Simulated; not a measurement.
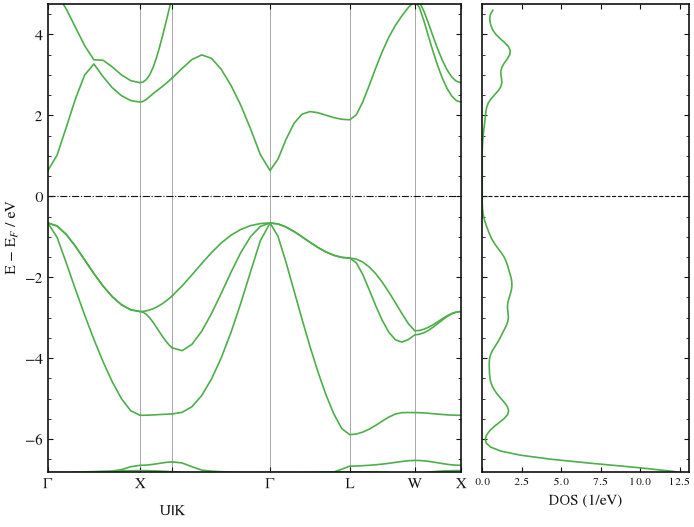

Band structure and density of states. Energies are counted from the Fermi level. The DOS curve is built from the levels of the k mesh with Gaussians 0.55 eV wide, which also blur the band edges; ripples of that width can come from the mesh.

**Which system does the plot belong to?**
A. zincblende ZnSe, space group F-43m, 2 atoms in the primitive cell, relaxed with r2SCAN (cubic a = 5.665 Å); PBE
B. rocksalt CdO, space group Fm-3m, 2 atoms in the primitive cell (cubic a = 4.699 Å); PBEsol
C. TiOCl, space group Pmmn, 6 atoms in the cell (a = 3.38 Å, b = 3.79 Å, c = 8.03 Å, α = 90.00°, β = 90.00°, γ = 90.00°); revPBE
D. fluorite-type ZrO₂, space group Fm-3m, 3 atoms in the primitive cell (cubic a = 5.090 Å); r2SCAN

A. The material is gapped. The gap along this path is 1.29 eV and direct: both edges lie at Γ. Three bands meet at the valence-band top at Γ: it is triply degenerate (spin aside). The direct gaps are 3.42 eV at L, 5.18 eV at X and 1.29 eV at Γ. A face-centred cubic lattice: the path Γ–X–U|K–Γ–L–W–X runs through the special points of its Brillouin zone.

Computed with an electronic-structure code: PBE, built-in PAW set, no spin polarisation, no spin-orbit coupling, 8×8×8 k mesh, 420 eV cutoff.

Spin-orbit coupling is left out, which matters for Se. LDA, GGA and most meta-GGA functionals understate gaps.

Wall-clock times: PBE band structure (2 atoms), 0.96 s on 4 threads; PBEsol band structure (2 atoms), 1.6 s on 2 threads; r2SCAN band structure (3 atoms), 5.7 s on 2 threads; revPBE band structure (6 atoms), 28 s on 2 threads. They ran on various AMD EPYC, Arm Neoverse and Intel Xeon processors. Each time covers all that its run computed. The hosts were shared, and the program was a development build.
